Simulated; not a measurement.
```
CELL_PARAMETERS angstrom
4.40124 0.00000 0.00000
0.00000 4.40124 0.00000
0.00000 0.00000 4.40124
ATOMIC_POSITIONS crystal
Al 0.50000 0.50000 0.00000
Al 0.50000 0.00000 0.50000
Al 0.00000 0.50000 0.50000
Ga 0.00000 0.00000 0.00000
N 0.74446 0.74446 0.25554
N 0.74446 0.25554 0.74446
N 0.25554 0.74446 0.74446
N 0.25554 0.25554 0.25554
```

Space group P-43m; a cell that goes back to a database of computed crystals (as listed there, or changed since), not necessarily the ambient phase.

These are results of an electronic-structure code, DFT r2SCAN, scalar-relativistic, plane waves, PAW, not measurements.

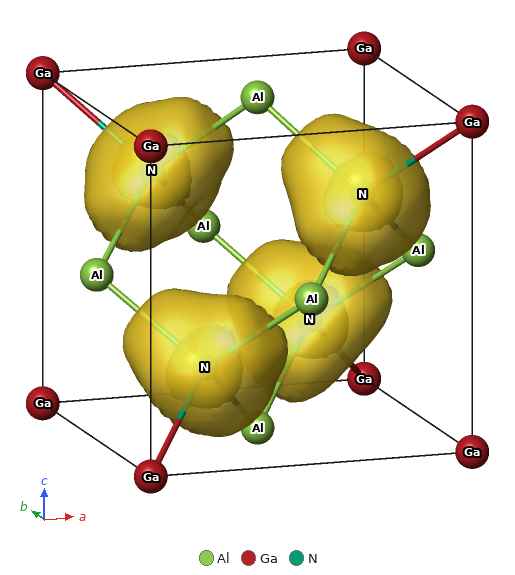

Al$_{3}$GaN$_{4}$. Isosurface of the electron localisation function at 0.75 (yellow), seen slightly off an axis. Only the valence region is drawn (cores and ρ < 0.01 e/Å³ removed). Sticks mark near contacts.

In a PAW calculation such maps are meaningful between the atoms, not at the nuclei.

Q: What do the ELF domains correspond to?

A: At this value the surface marks out four regions on N in which the atom's valence shell and bonds are merged, counted in one cell of 8 atoms. Any copies at cell faces, edges or corners count once. Along the contacts the grid gives the following. Al–N (1.89 Å): the ELF peaks at about 0.90 between the atoms, as expected for a polar covalent bond. Ga–N (1.95 Å): the ELF peaks at about 0.85 in the valence shell of N, 0.7 Å from its nucleus, and is about 0.45 at the midpoint.

Q: Does the calculation make it a metal, or give it a gap?

A: It is gapped, with a Kohn–Sham gap of 4.0 eV on the k-point mesh, an upper bound to the gap of this method.

Timing: a run of the r2SCAN cell relaxation behind this (8 atoms in its input) took 42 s on 2 threads of Intel Xeon Platinum 8259CL (Skylake/Cascade Lake), with a peak memory of 0.61 GiB. Launch command: `dft run input.yaml --threads 2 --pin off --max-ram 5120MiB --backend cpu --events-out ev --progress --plain --runs-dir out`. The host was shared with other jobs. The program was a development build.
